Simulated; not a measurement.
Geometry relaxation, with input and output: SrO (part 1 of 4)

- system: SrO (slab, 24 atoms in the cell)
- method: DFT PBE+D3(BJ), scalar-relativistic, plane waves, PAW, no spin polarisation

The structure derives from an entry of the Crystallography Open Database. The input holds or restrains some coordinates. It belongs to a series of runs on one base structure; here: clean slab, lower planes held. Figures and captions count atoms from 1; the log counts them from 0 in places.

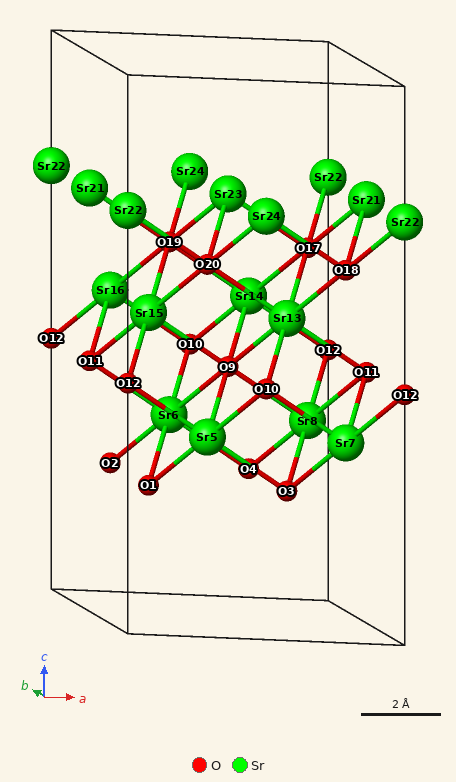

Fig. 1: The starting structure (ball-and-stick view of the cell of the calculation, with the vacuum cut short, seen slightly off an axis; atoms are numbered from 1 in the order of the input). An atom can appear more than once, as a periodic image. Near neighbours in the periodic cell (some may lie outside the picture): O has 3 Sr at 2.57 Å; Sr has 6 O at 2.57 Å; O has 6 Sr at 2.57 Å; Sr has 3 O at 2.57 Å.

**Input**
```yaml
crystal:
  lattice:
    - [7.2816362033, 0.0, 0.0]
    - [-3.6408181017, 6.3060819332, 0.0]
    - [0.0, 0.0, 23.4317888295]
  atoms:
    - { symbol: O, position: [0.1666666667, 0.3333333333, 0.3414165286] }
    - { symbol: O, position: [0.1666666667, 0.8333333333, 0.3414165286] }
    - { symbol: O, position: [0.6666666667, 0.3333333333, 0.3414165286] }
    - { symbol: O, position: [0.6666666667, 0.8333333333, 0.3414165286] }
    - { symbol: Sr, position: [0.3333333333, 0.1666666667, 0.4048499171] }
    - { symbol: Sr, position: [0.3333333333, 0.6666666667, 0.4048499171] }
    - { symbol: Sr, position: [0.8333333333, 0.1666666667, 0.4048499171] }
    - { symbol: Sr, position: [0.8333333333, 0.6666666667, 0.4048499171] }
    - { symbol: O, position: [0.5, 0.5, 0.4682833057] }
    - { symbol: O, position: [0.5, 0.0, 0.4682833057] }
    - { symbol: O, position: [0.0, 0.5, 0.4682833057] }
    - { symbol: O, position: [0.0, 0.0, 0.4682833057] }
    - { symbol: Sr, position: [0.6666666667, 0.3333333333, 0.5317166943] }
    - { symbol: Sr, position: [0.6666666667, 0.8333333333, 0.5317166943] }
    - { symbol: Sr, position: [0.1666666667, 0.3333333333, 0.5317166943] }
    - { symbol: Sr, position: [0.1666666667, 0.8333333333, 0.5317166943] }
    - { symbol: O, position: [0.8333333333, 0.6666666667, 0.5951500829] }
    - { symbol: O, position: [0.8333333333, 0.1666666667, 0.5951500829] }
    - { symbol: O, position: [0.3333333333, 0.6666666667, 0.5951500829] }
    - { symbol: O, position: [0.3333333333, 0.1666666667, 0.5951500829] }
    - { symbol: Sr, position: [0.0, 0.5, 0.6585834714] }
    - { symbol: Sr, position: [0.0, 0.0, 0.6585834714] }
    - { symbol: Sr, position: [0.5, 0.5, 0.6585834714] }
    - { symbol: Sr, position: [0.5, 0.0, 0.6585834714] }
basis:
  ecutwfc: 420
kpoints:
  mp_grid: { grid: [3, 3, 1] }
hamiltonian:
  xc: pbe
  dispersion: d3bj
scf:
  occupations: { method: gaussian, width: 0.05 }
output:
  forces: true
  eigenvalues: true
  write_density: true
  write_potential: true
  elf: true
  volumetric_format: npy
relax:
  adjacent_minimum: "off"
  f_tol: 0.03
  max_steps: 70
  constraints: [{ sites: [0, 1, 2, 3, 4, 5, 6, 7, 8, 9, 10, 11] }]
efield:
  axis: 3
  dipole_correction: true
  ramp_width: 0.04
```

Command:
```bash
dft run input.yaml --threads 4 --pin off --max-ram 10240MiB --backend cpu --events-out ev --progress --plain --runs-dir out
```

**Output**
```
Engine: dft, aarch64-unknown-linux-gnu
Pseudopotentials: kind: paw
Pseudopotential: O, paw, valence charge 6, recommended cutoff 420 eV (normal), O.paw
Pseudopotential: Sr, paw, valence charge 10, recommended cutoff 420 eV (normal), Sr.paw
Functional definition: PBE
  parameter kappa = 0.804
  parameter beta = 0.06672455060314922
  exchange = pbe_x(kappa = kappa, mu = beta*pi^2/3)
  correlation = pbe_c(beta = beta)
Crystal: 24 atoms, lattice volume = 1075.955 Å³
Basis set: ecut = 420 eV, 20911 PW (Γ), exchange–correlation on 100×100×320 points (8 copies of the dense FFT grid, shifted against one another)
Bands: 120, of which v1, the nominal top of the filled ones, is band 96 counted from 1 (95 counted from 0)
Symmetry: 24 space group operations
Space group: P3m1 (ITA 156), of the structure as read, at distance tolerance 1.0e-4 Å
k-points: 3 of 9 (time reversal used)
Non-local potential: O, projectors of the file, l = 0: 2, l = 1: 2, l = 2: 1
Non-local potential: Sr, projectors of the file, l = 0: 3, l = 1: 2, l = 2: 2
PAW form: soft (Blöchl's): semilocal exchange-correlation on the pseudo side does not see the compensation charge
PAW one-centre angular grid: O, 110 points (default); XC on 64 Gauss nodes
PAW one-centre angular grid: Sr, 110 points (default); XC on 64 Gauss nodes
Initial density: superposition of atomic densities (neutral atoms: chi_scale 0, normalization atom), corrected by the library's trained network
Initial wavefunctions: pseudopotential atomic-orbital guess
Functional: x = pbe(κ = 0.804, μ = 0.2195149727645171), c = pbe(β = 0.06672455060314922)
SCF iter   1: F=—  HF=-49359.504058 eV  |F-HF|=—  |Δ(HF+E_count)|=         —  Δρ=1.88e-2  dr2=3.99e1  ethr=1.77e-3  p=1.194 e·Å  D=2.01e-1 V/Å  ΔV_dip=-4.70 eV  dr2_dipole=2.31e1  V_vac-E_F(+/−)=4.09/8.79 eV  ⟨swp⟩=12.3  Hψ=2375  notcnv=0  defer=39
efield: sawtooth ramp at fractional position 0.9800 (placed from the atoms, in the widest stretch of the axis that holds none; the zero of the levels goes with the place), width 0.0400; the density the first Hamiltonian is built on has a dipole p = 1.194 e·Å; the dipole correction subtracts the counter field D = 2.01e-1 V/Å, which shifts the + side's vacuum level by -4.70 eV against the − side's; the planar-averaged density in the ramp window peaks in size at 8.0e-6 e/Å³
preconditioner: auto → LDOS  [metal: Δε(μ)=0.030 eV  Ē_g=13.172 eV  σ=0.050 eV  W_gap=0.31  n_scr=164 (ndim 8)  ℏωp=14.7 eV  f_vac=0.530  D(μ)=43.54/eV (n_scr^D=362)  β→1.0]
SCF iter   2: F=—  HF=-49360.861116 eV  |F-HF|=—  |Δ(HF+E_count)|=    1.36e0  Δρ=6.08e-2  dr2=2.32e2  ethr=1.77e-3  p=1.522 e·Å  D=2.56e-1 V/Å  ΔV_dip=-6.00 eV  dr2_dipole=1.24e2  V_vac-E_F(+/−)=3.00/9.00 eV  ⟨swp⟩=3.0  Hψ=772  notcnv=0  defer=48  recentre
SCF iter   3: F=—  HF=-49359.006137 eV  |F-HF|=—  |Δ(HF+E_count)|=    1.85e0  Δρ=1.89e-2  dr2=3.70e1  ethr=1.77e-3  p=1.250 e·Å  D=2.10e-1 V/Å  ΔV_dip=-4.93 eV  dr2_dipole=2.16e1  V_vac-E_F(+/−)=3.87/8.80 eV  ⟨swp⟩=2.7  Hψ=557  notcnv=0  defer=35
SCF iter   4: F=—  HF=-49358.444710 eV  |F-HF|=—  |Δ(HF+E_count)|=   5.61e-1  Δρ=1.48e-2  dr2=6.41e0  ethr=1.77e-3  p=1.451 e·Å  D=2.44e-1 V/Å  ΔV_dip=-5.72 eV  dr2_dipole=3.74e0  V_vac-E_F(+/−)=3.18/8.90 eV  ⟨swp⟩=1.3  Hψ=415  notcnv=0  defer=39
SCF iter   5: F=—  HF=-49358.361584 eV  |F-HF|=—  |Δ(HF+E_count)|=   8.31e-2  Δρ=8.79e-3  dr2=3.41e0  ethr=1.77e-3  p=1.357 e·Å  D=2.28e-1 V/Å  ΔV_dip=-5.35 eV  dr2_dipole=1.67e0  V_vac-E_F(+/−)=3.54/8.89 eV  ⟨swp⟩=1.0  Hψ=312  notcnv=0  defer=39
SCF iter   6: F=—  HF=-49358.304231 eV  |F-HF|=—  |Δ(HF+E_count)|=   5.74e-2  Δρ=7.77e-3  dr2=2.78e0  ethr=1.77e-3  p=1.366 e·Å  D=2.30e-1 V/Å  ΔV_dip=-5.38 eV  dr2_dipole=1.37e0  V_vac-E_F(+/−)=3.52/8.91 eV  ⟨swp⟩=1.0  Hψ=414  notcnv=0  defer=39
SCF iter   7: F=—  HF=-49358.341469 eV  |F-HF|=—  |Δ(HF+E_count)|=   3.72e-2  Δρ=7.40e-3  dr2=3.30e0  ethr=1.45e-3  p=1.355 e·Å  D=2.28e-1 V/Å  ΔV_dip=-5.34 eV  dr2_dipole=1.66e0  V_vac-E_F(+/−)=3.56/8.90 eV  ⟨swp⟩=1.0  Hψ=312  notcnv=0  defer=39
SCF iter   8: F=—  HF=-49358.474443 eV  |F-HF|=—  |Δ(HF+E_count)|=   1.33e-1  Δρ=1.31e-2  dr2=1.68e1  ethr=1.45e-3  p=1.327 e·Å  D=2.23e-1 V/Å  ΔV_dip=-5.23 eV  dr2_dipole=9.54e0  V_vac-E_F(+/−)=3.62/8.85 eV  ⟨swp⟩=1.0  Hψ=312  notcnv=0  defer=39  recentre
SCF iter   9: F=—  HF=-49358.594009 eV  |F-HF|=—  |Δ(HF+E_count)|=   1.20e-1  Δρ=1.73e-2  dr2=3.24e1  ethr=1.45e-3  p=1.315 e·Å  D=2.21e-1 V/Å  ΔV_dip=-5.18 eV  dr2_dipole=1.88e1  V_vac-E_F(+/−)=3.64/8.83 eV  ⟨swp⟩=1.3  Hψ=313  notcnv=0  defer=39
SCF iter  10: F=—  HF=-49358.999174 eV  |F-HF|=—  |Δ(HF+E_count)|=   4.05e-1  Δρ=1.85e-2  dr2=3.68e1  ethr=1.45e-3  p=1.228 e·Å  D=2.07e-1 V/Å  ΔV_dip=-4.84 eV  dr2_dipole=2.17e1  V_vac-E_F(+/−)=4.01/8.85 eV  ⟨swp⟩=1.3  Hψ=421  notcnv=0  defer=36
SCF iter  11: F=—  HF=-49358.471505 eV  |F-HF|=—  |Δ(HF+E_count)|=   5.28e-1  Δρ=1.63e-2  dr2=2.95e1  ethr=1.45e-3  p=1.245 e·Å  D=2.09e-1 V/Å  ΔV_dip=-4.90 eV  dr2_dipole=1.78e1  V_vac-E_F(+/−)=4.01/8.92 eV  ⟨swp⟩=1.7  Hψ=347  notcnv=0  defer=36
SCF iter  12: F=—  HF=-49358.439492 eV  |F-HF|=—  |Δ(HF+E_count)|=   3.20e-2  Δρ=1.66e-2  dr2=7.87e0  ethr=1.45e-3  p=1.379 e·Å  D=2.32e-1 V/Å  ΔV_dip=-5.43 eV  dr2_dipole=4.00e0  V_vac-E_F(+/−)=3.57/9.00 eV  ⟨swp⟩=1.3  Hψ=415  notcnv=0  defer=48
SCF iter  13: F=—  HF=-49358.275915 eV  |F-HF|=—  |Δ(HF+E_count)|=   1.64e-1  Δρ=6.86e-3  dr2=4.65e0  ethr=1.45e-3  p=1.356 e·Å  D=2.28e-1 V/Å  ΔV_dip=-5.34 eV  dr2_dipole=2.63e0  V_vac-E_F(+/−)=3.64/8.98 eV  ⟨swp⟩=1.0  Hψ=312  notcnv=0  defer=48
SCF iter  14: F=—  HF=-49358.296119 eV  |F-HF|=—  |Δ(HF+E_count)|=   2.02e-2  Δρ=5.62e-3  dr2=2.91e0  ethr=1.45e-3  p=1.309 e·Å  D=2.20e-1 V/Å  ΔV_dip=-5.16 eV  dr2_dipole=1.71e0  V_vac-E_F(+/−)=3.79/8.95 eV  ⟨swp⟩=1.3  Hψ=348  notcnv=0  defer=45
SCF iter  15: F=—  HF=-49358.268668 eV  |F-HF|=—  |Δ(HF+E_count)|=   2.75e-2  Δρ=5.05e-3  dr2=2.49e0  ethr=1.45e-3  p=1.323 e·Å  D=2.22e-1 V/Å  ΔV_dip=-5.21 eV  dr2_dipole=1.48e0  V_vac-E_F(+/−)=3.76/8.98 eV  ⟨swp⟩=1.0  Hψ=380  notcnv=0  defer=40
SCF iter  16: F=—  HF=-49358.245777 eV  |F-HF|=—  |Δ(HF+E_count)|=   2.29e-2  Δρ=2.64e-3  dr2=2.92e-1  ethr=1.30e-3  p=1.348 e·Å  D=2.27e-1 V/Å  ΔV_dip=-5.31 eV  dr2_dipole=1.40e-1  V_vac-E_F(+/−)=3.71/9.03 eV  ⟨swp⟩=1.0  Hψ=312  notcnv=0  defer=44
SCF iter  17: F=—  HF=-49358.251286 eV  |F-HF|=—  |Δ(HF+E_count)|=   5.51e-3  Δρ=3.60e-3  dr2=1.24e0  ethr=1.52e-4  p=1.343 e·Å  D=2.26e-1 V/Å  ΔV_dip=-5.29 eV  dr2_dipole=7.42e-1  V_vac-E_F(+/−)=3.72/9.02 eV  ⟨swp⟩=1.7  Hψ=384  notcnv=0  defer=48  recentre
SCF iter  18: F=—  HF=-49358.252173 eV  |F-HF|=—  |Δ(HF+E_count)|=   8.87e-4  Δρ=3.67e-3  dr2=1.90e0  ethr=1.52e-4  p=1.374 e·Å  D=2.31e-1 V/Å  ΔV_dip=-5.41 eV  dr2_dipole=1.12e0  V_vac-E_F(+/−)=3.63/9.05 eV  ⟨swp⟩=1.3  Hψ=372  notcnv=0  defer=48
SCF iter  19: F=—  HF=-49358.243932 eV  |F-HF|=—  |Δ(HF+E_count)|=   8.24e-3  Δρ=2.13e-3  dr2=5.33e-1  ethr=1.52e-4  p=1.382 e·Å  D=2.32e-1 V/Å  ΔV_dip=-5.45 eV  dr2_dipole=3.21e-1  V_vac-E_F(+/−)=3.60/9.05 eV  ⟨swp⟩=1.3  Hψ=414  notcnv=0  defer=48
SCF iter  20: F=—  HF=-49358.241062 eV  |F-HF|=—  |Δ(HF+E_count)|=   2.87e-3  Δρ=7.74e-4  dr2=7.55e-2  ethr=1.52e-4  p=1.377 e·Å  D=2.32e-1 V/Å  ΔV_dip=-5.43 eV  dr2_dipole=4.50e-2  V_vac-E_F(+/−)=3.63/9.05 eV  ⟨swp⟩=1.3  Hψ=313  notcnv=0  defer=48
SCF iter  21: F=—  HF=-49358.240627 eV  |F-HF|=—  |Δ(HF+E_count)|=   4.34e-4  Δρ=2.76e-4  dr2=2.13e-3  ethr=3.93e-5  p=1.374 e·Å  D=2.31e-1 V/Å  ΔV_dip=-5.41 eV  dr2_dipole=8.80e-4  V_vac-E_F(+/−)=3.64/9.05 eV  ⟨swp⟩=1.7  Hψ=344  notcnv=0  defer=48
SCF iter  22: F=—  HF=-49358.240475 eV  |F-HF|=—  |Δ(HF+E_count)|=   1.52e-4  Δρ=7.32e-4  dr2=5.19e-2  ethr=1.11e-6  p=1.373 e·Å  D=2.31e-1 V/Å  ΔV_dip=-5.41 eV  dr2_dipole=3.07e-2  V_vac-E_F(+/−)=3.64/9.05 eV  ⟨swp⟩=2.0  Hψ=455  notcnv=0  defer=48
SCF iter  23: F=—  HF=-49358.240249 eV  |F-HF|=—  |Δ(HF+E_count)|=   2.26e-4  Δρ=4.95e-5  dr2=2.87e-4  ethr=1.11e-6  p=1.375 e·Å  D=2.31e-1 V/Å  ΔV_dip=-5.42 eV  dr2_dipole=1.58e-4  V_vac-E_F(+/−)=3.64/9.05 eV  ⟨swp⟩=1.0  Hψ=312  notcnv=0  defer=48
SCF iter  24: F=-49358.240238 eV  HF=-49358.240257 eV  |F-HF|=1.92e-5  |Δ(HF+E_count)|=   8.03e-6  Δρ=2.64e-5  dr2=1.98e-5  ethr=1.17e-8  p=1.375 e·Å  D=2.31e-1 V/Å  ΔV_dip=-5.42 eV  dr2_dipole=4.43e-6  V_vac-E_F(+/−)=3.64/9.05 eV  ⟨swp⟩=31.7  Hψ=5330  notcnv=0
SCF 1 converged in 24 iterations: F = -49358.240238 eV  dr2 = 1.98e-5
  greatest PAW one-centre occupation: 0.988 electrons in one spin orbital (limit 2), on the Sr atom at site 23 (counted from 0), in its partial waves of l = 0
relax step   1: F+E_penalty+E_count = -49358.24023818 eV  Δ(F+E_penalty+E_count) = +0.000e0 eV  max|allowed force component| = 1.361e0 eV/Å  Δτ_max = 0.0000 Å  (24 SCF iters, dr2 threshold 2.25e-5 eV, accepted)
Initial density: handed on by an earlier stage of this run
Initial wavefunctions: those handed on with the density
iter 1 solved again at ethr=1.42e-3 eV; its pass at ethr=3.10e-3 eV (dr2=2.73e0 eV) is discarded
```

Timing: a run of the PBE+D3(BJ) relaxation behind this (24 atoms in its input) needed 92 s (wall time) on 4 threads of Arm Neoverse V1, with a peak memory of 1.9 GiB. The host was shared with other jobs. The program was a development build.
